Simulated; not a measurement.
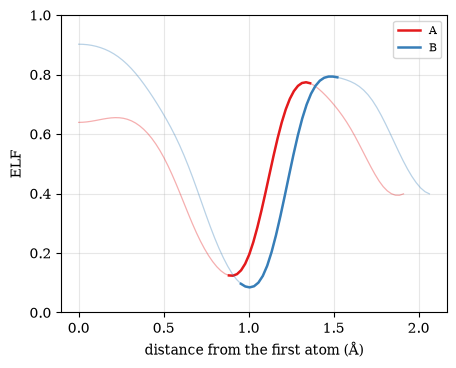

Figure. MnPtF₆. Electron localisation function along straight lines between neighbouring atoms. Thin, pale parts lie inside the atomic spheres.

Space group R-3; not relaxed (largest force 0.9 eV/Å); computed pressure about 6 GPa in this cell; Hubbard U of 1.24 eV on Mn d only; site moments Mn: +4.2 μB (×3) in one cell of 24 atoms, with smaller moments on Pt (up to +0.09 μB) (parallel main moments, as the calculation's own cell holds one site of this kind); spin-polarised.

All numbers below come from DFT, PAW plane waves, r2SCAN+U.

Core electrons are frozen (PAW), and the valence fields are smoothed inside the atomic spheres.

Which curve belongs to which contact (Mn–F and Pt–F)? The first atom named is at distance zero.

Curve A: Pt–F (1.91 Å): the ELF peaks at about 0.75 in the valence shell of F, 0.6 Å from its nucleus, and is about 0.15 at the midpoint; no shared electron pair shows on this line. Curve B: Mn–F (2.06 Å): the ELF peaks at about 0.80 in the valence shell of F, 0.6 Å from its nucleus, and drops to about 0.10 between the two atoms; no localised pair shows between them.

Cost: the run behind this (8 atoms in its input) took 76 s on one thread (processor not recorded). The program was a development build.
